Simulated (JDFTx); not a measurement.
**GaP: geometry relaxation**

System: GaP (I-4m2, 2 atoms in the cell).
Method: Kohn-Sham DFT of a periodic cell, PBEsol, PseudoDojo-SR-PBEsol-0.4.1-standard, no spin polarisation (JDFTx 1.7.0 (patched build)).

The structure derives from an entry of the Crystallography Open Database. It belongs to a series of runs on one base structure; here: relaxed cell strained by -0.01 in Voigt component 1.

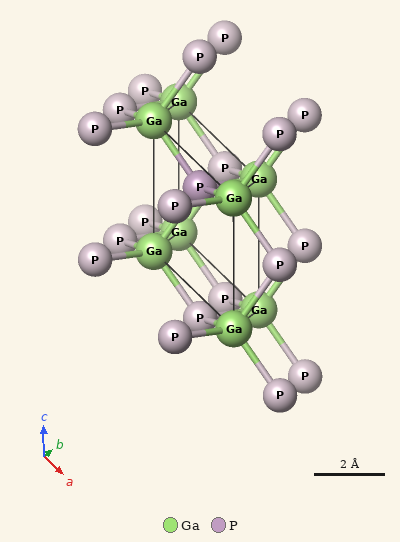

Figure 1. The structure as given in the input (ball-and-stick view of the reduced cell, seen slightly off an axis; neighbours outside the cell are drawn fainter). Near neighbours in the crystal (not all of them lie inside the picture): Ga has 4 P at 2.35 Å; P has 4 Ga at 2.35 Å.

Input file:
```
lattice \
    0.0000000000     5.0884811948     5.0884811948 \
    5.1398799948     0.0000000000     5.1398799948 \
    5.1398799948     5.1398799948     0.0000000000
coords-type Lattice
ion Ga     0.0000000000     0.0000000000     0.0000000000 1
ion P      0.7499999900     0.7499999900     0.7499999900 1

ion-species pseudo/Ga.upf
ion-species pseudo/P.upf
elec-cutoff 40 320
elec-ex-corr gga-PBEsol
kpoint-folding 6 6 6
elec-smearing Fermi 0.0018374661
elec-n-bands 15
electronic-SCF nIterations 100 energyDiffThreshold 1e-10
electronic-minimize nIterations 30 energyDiffThreshold 1e-7
forces-output-coords Cartesian
ionic-minimize nIterations 20 energyDiffThreshold 1e-8 knormThreshold 2e-5

dump-name run.$VAR
dump End Ecomponents EigStats BandEigs Kpoints Forces Stress ElecDensity Dtot KEdensity
```

Launch command:
```bash
jdftx -c 1 -i GaP.in -o GaP.out
```

The program's output:
```
*************** JDFTx 1.7.0 (patched build) ***************

Input parsed successfully to the following command list (including defaults):
[... the input with its defaults ...]

---------- Setting up symmetries ----------

Non-trivial transmission matrix:
[   1   0   0  ]
[  -1   1   0  ]
[   0   0   1  ]
with reduced lattice vectors:
[     -5.088481      5.088481      5.088481  ]
[      5.139880      0.000000      5.139880  ]
[      0.000000      5.139880      0.000000  ]

Found 16 point-group symmetries of the bravais lattice
Found 8 space-group symmetries with basis
Applied RMS atom displacement 8.87296e-08 bohrs to make symmetries exact.

---------- Initializing the Grid ----------
R =
[            0      5.08848      5.08848  ]
[      5.13988            0      5.13988  ]
[      5.13988      5.13988            0  ]
unit cell volume = 268.859
G =
[  -0.617393   0.611219   0.611219  ]
[   0.617393  -0.611219   0.611219  ]
[   0.617393   0.611219  -0.611219  ]
Minimum fftbox size, Smin = [  60  60  60  ]
Chosen fftbox size, S = [  60  60  60  ]

---------- Initializing tighter grid for wavefunction operations ----------
R =
[            0      5.08848      5.08848  ]
[      5.13988            0      5.13988  ]
[      5.13988      5.13988            0  ]
unit cell volume = 268.859
G =
[  -0.617393   0.611219   0.611219  ]
[   0.617393  -0.611219   0.611219  ]
[   0.617393   0.611219  -0.611219  ]
Minimum fftbox size, Smin = [  44  44  44  ]
Chosen fftbox size, S = [  48  48  48  ]

---------- Exchange Correlation functional ----------
Initalized PBEsol GGA exchange.
Initalized PBEsol GGA correlation.

---------- Setting up pseudopotentials ----------
Width of ionic core gaussian charges (only for fluid interactions / plotting) set to 0

Reading pseudopotential file 'pseudo/Ga.upf':
  'Ga' pseudopotential, 'PBESOL' functional
  Generated using ONCVPSP code by D. R. Hamann
  13 valence electrons, 3 orbitals, 6 projectors, 1001 radial grid points, with lMax = 2
    3D    l: 2   occupation: 10.0   eigenvalue: -0.704192
    4S    l: 0   occupation:  2.0   eigenvalue: -0.329374
    4P    l: 1   occupation:  1.0   eigenvalue: -0.094479
  Core radius for overlap checks: 1.84 bohrs.

Reading pseudopotential file 'pseudo/P.upf':
  'P' pseudopotential, 'PBESOL' functional
  Generated using ONCVPSP code by D. R. Hamann
  5 valence electrons, 2 orbitals, 6 projectors, 1001 radial grid points, with lMax = 2
    3S    l: 0   occupation:  2.0   eigenvalue: -0.511448
    3P    l: 1   occupation:  3.0   eigenvalue: -0.201377
  Core radius for overlap checks: 1.66 bohrs.

Initialized 2 species with 2 total atoms.

Folded 1 k-points by 6x6x6 to 216 k-points.

---------- Setting up k-points, bands, fillings ----------
Adding inversion symmetry to k-mesh for non-inversion-symmetric unit cell.
Reduced to 30 k-points under symmetry.
Computing the number of bands and number of electrons
Calculating initial fillings.
nElectrons:  18.000000   nBands: 15   nStates: 30

----- Setting up reduced wavefunction bases (one per k-point) -----
average nbasis = 3248.921 , ideal nbasis = 3248.689

---------- Setting up ewald sum ----------
Optimum gaussian width for ewald sums = 2.326630 bohr.
Real space sum over 1331 unit cells with max indices [  5  5  5  ]
Reciprocal space sum over 2197 terms with max indices [  6  6  6  ]

---------- Allocating electronic variables ----------
Initializing wave functions:  linear combination of atomic orbitals
Note: number of bands (15) exceeds available atomic orbitals (13)
Ga pseudo-atom occupations:   s ( 2 )  p ( 1 )  d ( 10 )
P pseudo-atom occupations:   s ( 2 )  p ( 3 )
	FillingsUpdate:  mu: +0.333344726  nElectrons: 18.000000
LCAOMinimize: Iter:   0  F: -73.7394367729049804  |grad|_K:  2.131e-03  alpha:  1.000e+00
	FillingsUpdate:  mu: +0.321891176  nElectrons: 18.000000
LCAOMinimize: Iter:   1  F: -73.7472647671406634  |grad|_K:  4.559e-05  alpha:  4.959e-01  linmin: -2.262e-01  cgtest:  6.592e-01
LCAOMinimize: Encountered beta<0, resetting CG.
	FillingsUpdate:  mu: +0.321770528  nElectrons: 18.000000
LCAOMinimize: Iter:   2  F: -73.7472694848349732  |grad|_K:  1.364e-05  alpha:  6.720e-01  linmin: -7.437e-04  cgtest:  1.199e-02
	FillingsUpdate:  mu: +0.321857735  nElectrons: 18.000000
LCAOMinimize: Iter:   3  F: -73.7472699087928873  |grad|_K:  7.350e-07  alpha:  6.743e-01  linmin: -1.364e-03  cgtest: -6.738e-02
	FillingsUpdate:  mu: +0.321855177  nElectrons: 18.000000
LCAOMinimize: Iter:   4  F: -73.7472699104866081  |grad|_K:  1.055e-07  alpha:  9.275e-01  linmin: -5.942e-04  cgtest: -4.002e-03
LCAOMinimize: Converged (|Delta F|<1.000000e-06 for 2 iters).

-------- Electronic minimization -----------
Will mix electronic density at each iteration.
	FillingsUpdate:  mu: +0.321855177  nElectrons: 18.000000
	FillingsUpdate:  mu: +0.306800640  nElectrons: 18.000000
SCF: Cycle:  0   F: -73.793449850161480   dF: -4.618e-02   |Residual|: 5.273e-02   |deigs|: 1.458e-01
	FillingsUpdate:  mu: +0.307733738  nElectrons: 18.000000
SCF: Cycle:  1   F: -73.794634047752055   dF: -1.184e-03   |Residual|: 2.969e-02   |deigs|: 7.979e-03
	FillingsUpdate:  mu: +0.310716965  nElectrons: 18.000000
SCF: Cycle:  2   F: -73.794854816550910   dF: -2.208e-04   |Residual|: 3.945e-03   |deigs|: 4.928e-03
	FillingsUpdate:  mu: +0.310875019  nElectrons: 18.000000
SCF: Cycle:  3   F: -73.794860859196334   dF: -6.043e-06   |Residual|: 1.827e-03   |deigs|: 8.571e-04
	FillingsUpdate:  mu: +0.311351806  nElectrons: 18.000000
SCF: Cycle:  4   F: -73.794862942629223   dF: -2.083e-06   |Residual|: 5.968e-04   |deigs|: 9.446e-04
	FillingsUpdate:  mu: +0.311327057  nElectrons: 18.000000
SCF: Cycle:  5   F: -73.794863284273063   dF: -3.416e-07   |Residual|: 3.055e-04   |deigs|: 6.065e-04
	FillingsUpdate:  mu: +0.311355121  nElectrons: 18.000000
SCF: Cycle:  6   F: -73.794863422620239   dF: -1.383e-07   |Residual|: 4.404e-05   |deigs|: 7.200e-04
	FillingsUpdate:  mu: +0.311352940  nElectrons: 18.000000
SCF: Cycle:  7   F: -73.794863454947787   dF: -3.233e-08   |Residual|: 3.011e-05   |deigs|: 5.525e-04
	FillingsUpdate:  mu: +0.311354335  nElectrons: 18.000000
SCF: Cycle:  8   F: -73.794863469685012   dF: -1.474e-08   |Residual|: 9.947e-06   |deigs|: 5.585e-04
	FillingsUpdate:  mu: +0.311354383  nElectrons: 18.000000
SCF: Cycle:  9   F: -73.794863473631338   dF: -3.946e-09   |Residual|: 4.823e-06   |deigs|: 3.490e-04
	FillingsUpdate:  mu: +0.311354643  nElectrons: 18.000000
SCF: Cycle: 10   F: -73.794863475765226   dF: -2.134e-09   |Residual|: 1.297e-06   |deigs|: 3.925e-04
	FillingsUpdate:  mu: +0.311354684  nElectrons: 18.000000
SCF: Cycle: 11   F: -73.794863476353612   dF: -5.884e-10   |Residual|: 6.663e-07   |deigs|: 2.414e-04
	FillingsUpdate:  mu: +0.311354712  nElectrons: 18.000000
SCF: Cycle: 12   F: -73.794863476738428   dF: -3.848e-10   |Residual|: 6.871e-07   |deigs|: 4.843e-04
	FillingsUpdate:  mu: +0.311354771  nElectrons: 18.000000
SCF: Cycle: 13   F: -73.794863476820410   dF: -8.198e-11   |Residual|: 2.012e-07   |deigs|: 2.497e-04
	FillingsUpdate:  mu: +0.311354743  nElectrons: 18.000000
SCF: Cycle: 14   F: -73.794863476874767   dF: -5.436e-11   |Residual|: 1.459e-07   |deigs|: 3.129e-04
SCF: Converged (|Delta E|<1.000000e-10 for 2 iters).

Setting wave functions to eigenvectors of Hamiltonian

# Stress tensor in Cartesian coordinates [Eh/a0^3]:
[ -4.60351e-05            0            0  ]
[            0 -2.10703e-05            0  ]
[            0            0 -2.10703e-05  ]

# Ionic positions in lattice coordinates:
ion Ga  -0.000000005000000  -0.000000005000000  -0.000000005000000 1
ion P   0.749999995000000   0.749999995000000   0.749999995000000 1

# Forces in Cartesian coordinates:
force Ga  -0.000000000000000   0.000000000000000   0.000000000000000 1
force P   0.000000000000000  -0.000000000000000  -0.000000000000000 1

# Energy components:
   Eewald =      -48.4962672848643876
       EH =       25.9531386716410815
     Eloc =      -66.1634190910607032
      Enl =      -37.0057591856860668
      Exc =      -22.7704972630406992
 Exc_core =        9.5067582961810988
       KE =       65.1811823807529436
-------------------------------------
     Etot =      -73.7948634760767561
       TS =        0.0000000007980103
-------------------------------------
        F =      -73.7948634768747667

IonicMinimize: Iter:   0  F: -73.794863476874767  |grad|_K:  1.886e-37
IonicMinimize: Converged (|grad|_K<2.000000e-05).

#--- Lowdin population analysis ---
# oxidation-state Ga +0.089
# oxidation-state P -0.044

Dumping 'run.eigStats' ...
	eMin: -0.257140 at state 12 ( [ +0.000000 +0.500000 +0.500000 ] spin 0 )
	HOMO: +0.285789 at state 0 ( [ +0.000000 +0.000000 +0.000000 ] spin 0 )
	mu  : +0.311355
	LUMO: +0.337112 at state 12 ( [ +0.000000 +0.500000 +0.500000 ] spin 0 )
	eMax: +0.755879 at state 28 ( [ +0.500000 +0.000000 +0.500000 ] spin 0 )
	HOMO-LUMO gap: +0.051322
	Optical gap  : +0.067107 at state 0 ( [ +0.000000 +0.000000 +0.000000 ] spin 0 )
Done!
```

Results in brief:

```tsv
quantity	value
outcome	converged
space group (tolerance 0.01 Å)	I-4m2 (119)
electrons treated	18
free energy	−2008.0605 eV
gap on the k-point mesh	1.40 eV
pressure	0.86 GPa
final volume	39.84 Å³
largest force (length of the vector)	under 0.001 eV/Å
hardware	1 thread of Intel Xeon @ 2.50GHz (Skylake/Cascade Lake), 16 GiB of memory available, shared host
wall time	1.9 min
peak memory	0.14 GiB
```
